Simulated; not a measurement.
**TiNi: densities and their changes**

Space group Pm-3m; the calculation finds a residual pressure of about 4 GPa at this fixed cell; computed without spin polarisation. The cell comes from a database of computed structures, not from a measurement.

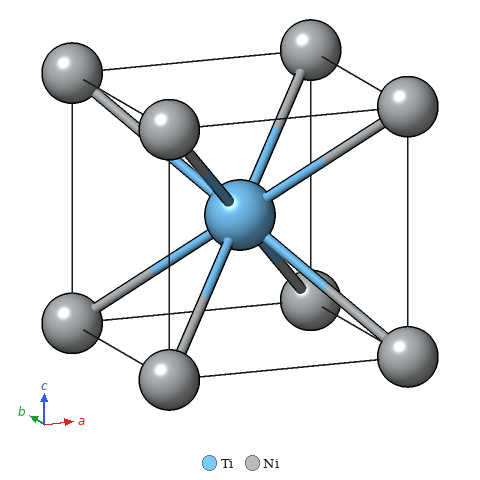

The conventional cell.

Input

```
crystal:
  lattice:
    - [2.98806613, 0.0, 0.0]
    - [0.0, 2.98806613, 0.0]
    - [0.0, 0.0, 2.98806613]
  atoms:
    - { symbol: Ti, position: [0.5, 0.5, 0.5] }
    - { symbol: Ni, position: [0.0, 0.0, 0.0] }
basis:
  ecutwfc: 500
  fft_grid_basis: typed
kpoints:
  mp_grid: { grid: [12, 12, 12] }
hamiltonian:
  xc: pbe
  pseudopotentials: { kind: paw }
scf:
  occupations: { method: gaussian, width: 0.05 }
output:
  forces: true
  stress: true
  eigenvalues: true
  bader: true
  write_density: true
  volumetric_format: npy
  elf: true
```

Command:

```sh
dft run input.yaml --threads 1 --pin off --max-ram 2560MiB --backend cpu --events-out ev --progress --plain --runs-dir out
```

The picture shows the conventional cell (a = 2.99 Å, b = 2.99 Å, c = 2.99 Å, α = 90.00°, β = 90.00°, γ = 90.00°).

All numbers below come from DFT PBE, scalar-relativistic, plane waves, PAW.

Core electrons are frozen (PAW), so the maps are meaningful between the atoms, not at the nuclei.

### 1. Bonding charge

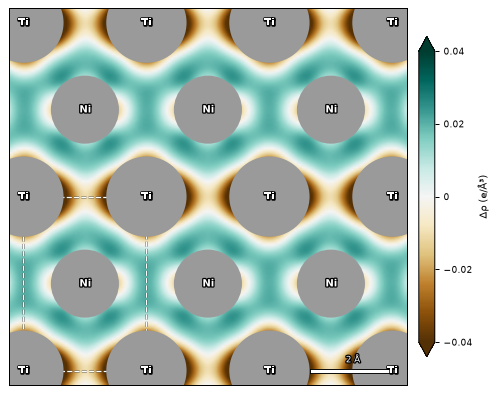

Bonding charge density, ρ(crystal) − Σ ρ(neutral atoms): a map on the (101̄) plane of the conventional cell, with grey discs over the atomic cores. Cores are masked to 1.0 Å (Ti) and 0.8 Å (Ni).

Describe the bonding charge.

Answer. Ni–Ti (2.59 Å): Δρ is +0.017 e/Å³ at the midpoint.
Ti–Ti (2.99 Å): Δρ is −0.010 e/Å³ at the midpoint.
Ni–Ni (2.99 Å): Δρ is +0.02 e/Å³ at the midpoint.
Over the whole cell, outside the masked cores, the largest gain, 0.02 e/Å³, lies 1.0 Å from a nickel nucleus and 1.6 Å from a titanium one, and the largest loss lies at the edge of the masked core of Ti.
The rearranged charge, half the integral of |Δρ|, is about 0.13 e an atom.
Bader charges: Ti +1.20 and Ni −1.20 e. Among metals such charges hang on how the charge between the atoms is shared out.

### 2. One group of states

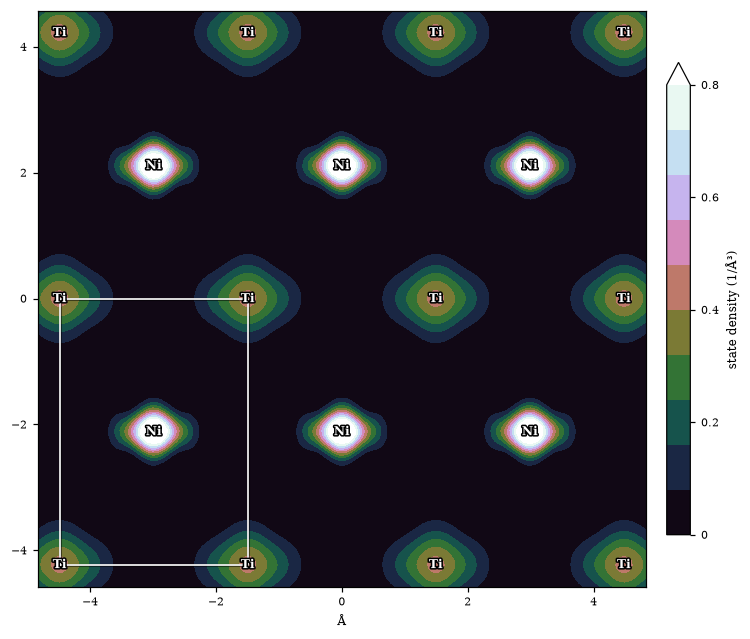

Density of the Kohn–Sham states from −0.25 to +0.25 eV about the Fermi level (the states at the Fermi level), scaled to one electron a cell: a map on the (011̄) plane of the conventional cell.

Which atoms and orbitals make up these states?

Answer. Löwdin projections on the PAW files' atomic orbitals give Ti 3d (70 %) and Ni 3d (30 %).
In space (atomic cells sized by Bader volumes) the density divides as Ti about 55 % and Ni about 45 %.

### 3. Moving an atom

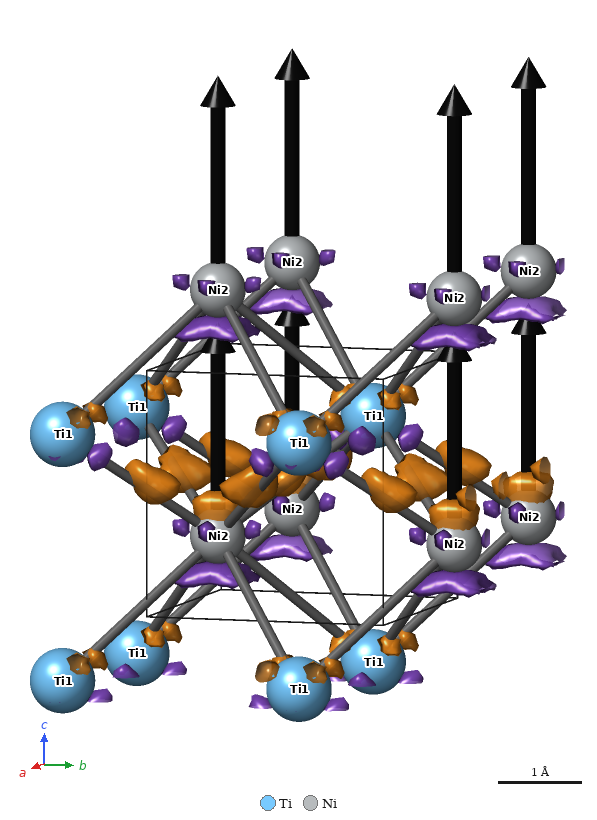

*Ni2 was moved by 0.15 Å along [0 0 1] in the axes of the cell drawn (arrow, not to scale). Change of the density less the rigid motion of the neutral atom's own density: orange surfaces at +0.015 and purple ones at −0.015 e/Å³, in the cell of the calculation (origin moved) seen slightly off an axis.*

How do the electrons respond beyond following the atom?

Answer. About 0.09 e is rearranged in the cell. Outside the cores the largest gain, 0.018 e/Å³, lies 1.0 Å from a nickel nucleus and 1.5 Å from a titanium one, and the largest loss, 0.015 e/Å³, lies 1.1 Å from a nickel nucleus and 1.6 Å from a titanium one.

How much does the computed force on the atom change?

Answer. The force on it changes by 0.63 eV/Å along the move, against it: a stiffness of about 4.2 eV/Å² for this sublattice shift.

Run times: 26 s (base cell), 5.7 s (state densities) and 38 s (moved atom), on 1 thread of Arm Neoverse N1, with other jobs on the host.
